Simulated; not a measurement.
InGaAs2: several calculations on one system

**1. Relaxation**

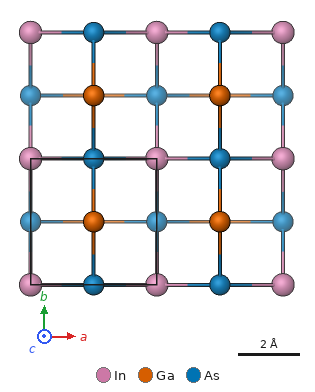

Crystalline InGaAs2 (set up in P-4m2), before the relaxation. A ball-and-stick model of the cell of the calculation, repeated 2 × 2 × 1 with one cell outlined, seen along the c axis.

Case: relaxed at -2 GPa.

All numbers below come from DFT PBEsol, scalar-relativistic, plane waves, PAW.

The input:
```yaml
crystal:
  lattice:
    - [4.170482107, 0.0, 0.0]
    - [0.0, 4.170482107, 0.0]
    - [0.0, 0.0, 5.941560469]
  atoms:
    - { symbol: In, position: [0.0, 0.0, 0.5] }
    - { symbol: Ga, position: [0.5, 0.5, 0.0] }
    - { symbol: As, position: [0.5, 0.0, 0.7697097067] }
    - { symbol: As, position: [0.0, 0.5, 0.2302902933] }
basis:
  ecutwfc: 420
kpoints:
  mp_grid: { grid: [10, 10, 8] }
hamiltonian:
  xc: pbesol
scf:
  occupations: { method: gaussian, width: 0.1 }
output:
  forces: true
  stress: true
  eigenvalues: true
relax:
  adjacent_minimum: "off"
  f_tol: 0.008
  max_steps: 50
  cell: { stress_tol: 0.08, p_target: -2.0 }
```

Launched with:
```bash
dft run input.yaml --threads 1 --pin off --max-ram 2560MiB --backend cpu --events-out ev --progress --plain --runs-dir out
```

> Predict the outcome.

Over 3 accepted moves (4 points after the start) the energy rises by 16.4 meV per cell of the calculation. With the target pressure of -2 GPa, the enthalpy E + pV changes by −4.4 meV per cell of the calculation. The largest force component goes from 0.016 to under 0.0001 eV/Å. The pressure goes from −1.14 to −2.00 GPa. At 1 point the geometry stayed and the basis and grid were re-selected for the new cell (energy shift of 0.3 meV per cell of the calculation at most each time). The atoms keep their places relative to the cell (all moves are under 0.005 Å). The volume changes by +1.6 %, with a = b 4.170 → 4.193 Å (+0.5 %), c 5.942 → 5.972 Å (+0.5 %). Near-neighbour distances that change, for instance: Ga2–As3 2.494 → 2.509 Å, In1–As3 2.630 → 2.642 Å. The space group stays P-4m2 (No. 115).

**2. Relaxation**

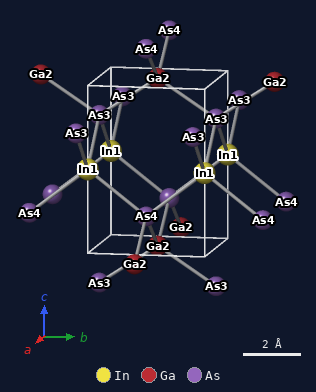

This is the input geometry for a relaxation of a crystal of InGaAs2 (set up in P-4m2). The picture is a ball-and-stick view of the cell of the calculation, seen slightly off an axis.

Case: relaxed at -2 GPa.

The calculation used DFT r2SCAN, scalar-relativistic, plane waves, PAW.

The input:
```yaml
crystal:
  lattice:
    - [4.1796649506, 0.0, 0.0]
    - [0.0, 4.1796649506, 0.0]
    - [0.0, 0.0, 5.9599227148]
  atoms:
    - { symbol: In, position: [0.0, 0.0, 0.5] }
    - { symbol: Ga, position: [0.5, 0.5, 0.0] }
    - { symbol: As, position: [0.5, 0.0, 0.7698871176] }
    - { symbol: As, position: [0.0, 0.5, 0.2301128824] }
basis:
  ecutwfc: 500
kpoints:
  mp_grid: { grid: [8, 8, 6] }
hamiltonian:
  xc: r2scan
scf:
  occupations: { method: gaussian, width: 0.01 }
output:
  forces: true
  stress: true
  eigenvalues: true
relax:
  adjacent_minimum: "off"
  f_tol: 0.008
  max_steps: 50
  cell: { stress_tol: 0.08, p_target: -2.0 }
```

Launched with:
```bash
dft run input.yaml --threads 1 --pin off --max-ram 2560MiB --backend cpu --events-out ev --progress --plain --runs-dir out
```

Q: What does the optimiser find from here?

A: No atom moves by more than 0.005 Å relative to the cell. Cell: a = b 4.180 → 4.201 Å (+0.5 %), c 5.960 → 5.986 Å (+0.4 %). Volume +1.5 %. Some distances before and after: Ga2–As3 2.500 → 2.513 Å, In1–As3 2.637 → 2.648 Å. The space group stays P-4m2 (No. 115). Over 3 accepted moves (4 points after the start) the energy rises by 15.1 meV per cell of the calculation. With the target pressure of -2 GPa, the enthalpy E + pV changes by −3.8 meV per cell of the calculation. The largest force component goes from 0.016 to under 0.0001 eV/Å. Pressure: −1.19 GPa at the start and −2.00 GPa at the end. The SCF was repeated once at an unchanged geometry on a basis and grid sized afresh for the cell, which shifted the energy by 0.2 meV per cell of the calculation at most. The run took 6.4 min on 1 thread of AMD EPYC (Zen 3) (shared host), peak memory 0.67 GiB.

**3. Scan**

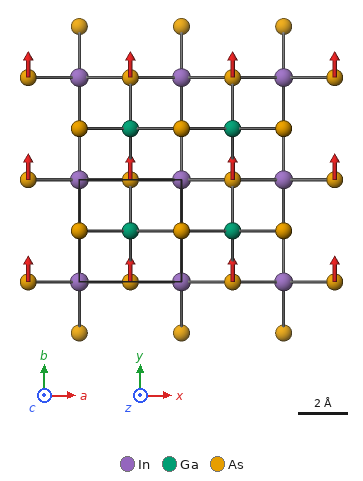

Energy scan for crystalline InGaAs2 (P-4m2), in which As3 (one in each cell of 4 atoms) is moved along Cartesian [0 1 0], all else fixed. The picture shows the reference cell. The red arrows give the direction of positive displacement. The picture is a ball-and-stick view of the cell of the calculation, repeated 2 × 2 × 1 with one cell outlined, seen along the c axis.

Method: DFT PBEsol, scalar-relativistic, plane waves, PAW. Settings: plane-wave cutoff 420 eV; k-point mesh 12 × 12 × 8; occupations gaussian; smearing width 0.15 eV; no spin polarisation. Energies (free energies at the smearing named) are counted from the cell as listed in its source, which wasn't relaxed.

The input:
```yaml
crystal:
  lattice:
    - [4.2250012014, 0.0, 0.0]
    - [0.0, 4.2250012014, 0.0]
    - [0.0, 0.0, 5.962148]
  atoms:
    - { symbol: In, position: [0.0, 0.0, 0.5] }
    - { symbol: Ga, position: [0.5, 0.5, 0.0] }
    - { symbol: As, position: [0.5, 0.0, 0.768475] }
    - { symbol: As, position: [0.0, 0.5, 0.231525] }
basis:
  ecutwfc: 420
kpoints:
  mp_grid: { grid: [12, 12, 8] }
hamiltonian:
  xc: pbesol
scf:
  occupations: { method: gaussian, width: 0.15 }
output:
  forces: true
  stress: true
  eigenvalues: true
```

Launched with:
```bash
dft run input.yaml --threads 2 --pin off --max-ram 5120MiB --backend cpu --events-out ev --progress --plain --runs-dir out
```

**Predict the energy profile (the displacement: −0.10, −0.08, −0.06, −0.04, −0.02, 0.00, 0.02, 0.03, 0.04, 0.05, 0.06, 0.07, 0.08, 0.09, 0.10 Å).**

| displacement (Å) | ΔE (meV/cell) |
| --- | --- |
| −0.10 | 35.7 |
| −0.08 | 22.8 |
| −0.06 | 12.8 |
| −0.04 | 5.7 |
| −0.02 | 1.4 |
| 0.00 | 0.0 |
| 0.02 | 1.4 |
| 0.03 | 3.2 |
| 0.04 | 5.7 |
| 0.05 | 8.9 |
| 0.06 | 12.8 |
| 0.07 | 17.5 |
| 0.08 | 22.8 |
| 0.09 | 28.9 |
| 0.10 | 35.7 |

Points that are alike by symmetry were computed once.

The lowest computed point lies at the displacement 0.00 Å (0.0 meV/cell). At the ends of the scan the energy is 35.7 meV/cell (−0.10 Å) and 35.7 meV/cell (0.10 Å). A fit over the points gives a curvature at zero of about 7.1 eV/Å². The well is symmetric. At the highest point the shortest interatomic distance is 2.44 Å, against 2.52 Å in the reference. The distortion takes the space group from P-4m2 to Pm.

As a plot (hollow markers are points alike by symmetry):

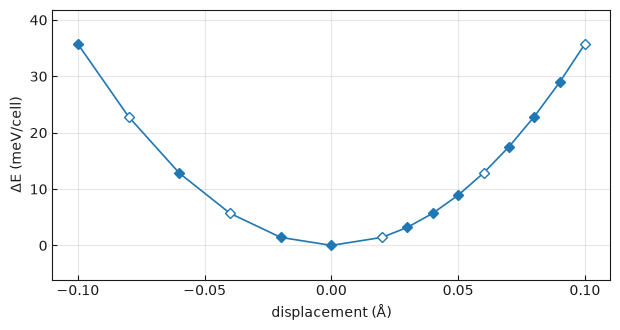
